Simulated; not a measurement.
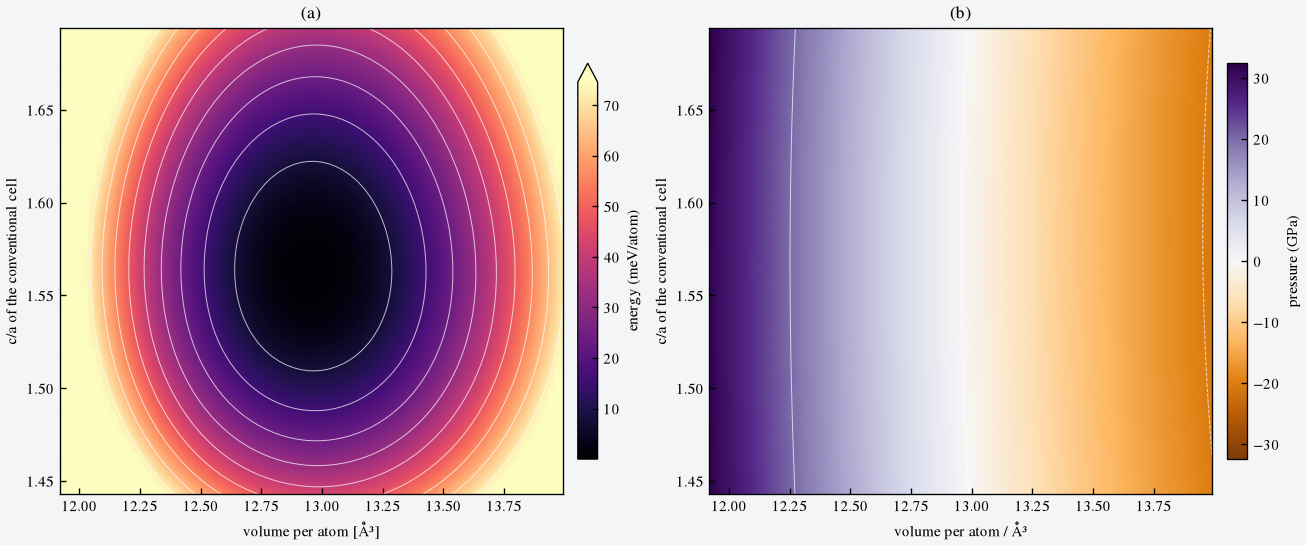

Ta₂N (P-3m1, No. 164; 3 atoms in the cell). 
- The energy is mapped over volume and the cell's shape.
- The first coordinate is: volume per atom; the second: c/a of the conventional cell.
- Nothing is relaxed (fractional coordinates fixed).
- The grid has 7 × 7 points.
- Points are written as (first, second).
- Energies are in meV/atom, from the lowest grid point.
- Computed with an electronic-structure code, DFT LDA, scalar-relativistic, plane waves, PAW. Settings: cutoff 520 eV, k-mesh 18×18×10 in the order of the run's cell vectors, gaussian smearing 0.15 eV, no spin polarisation.

Panel (a) is the energy and panel (b) the computed pressure on the same grid.

Drawn: a smooth colour map with a few white contour lines, one colour for all values above the top of the scale. Between grid points the surface is interpolated.

**How does the pressure vary over the map, and what is it at the lowest grid point?**

It runs from −20.6 GPa at (13.992 Å³, 1.563) to 32.4 GPa at (11.919 Å³, 1.694). At the lowest grid point, (12.955 Å³, 1.563), it is 0.0 GPa. The pressure is minus the slope of the energy with volume, so it vanishes at the true minimum, which need not be a grid point.

```
c/a of the conventional cell ↓, volume per atom →  11.919  12.264  12.610  12.955  13.301  13.646  13.992
                                            1.694    32.4    20.3     9.8     0.7    −7.3   −14.2   −20.1
                                            1.649    32.0    19.9     9.4     0.3    −7.6   −14.5   −20.5
                                            1.606    31.7    19.7     9.2     0.1    −7.8   −14.7   −20.6
                                            1.563    31.7    19.6     9.1     0.0    −7.8   −14.7   −20.6
                                            1.522    31.7    19.7     9.2     0.2    −7.7   −14.5   −20.5
                                            1.482    31.9    19.9     9.5     0.4    −7.4   −14.3   −20.2
                                            1.443    32.2    20.3     9.8     0.8    −7.1   −13.9   −19.8
```

PAW datasets: the set soft_1.

Time and hardware: the run behind this (3 atoms in its input) took 13 min of wall time on 2 threads of Arm Neoverse N1. Command: `dft run input.yaml --threads 2 --pin off --max-ram 4096MiB --backend cpu --events-out ev --progress --plain --runs-dir out`. The host was shared, so the time is rough. The program was a development build.
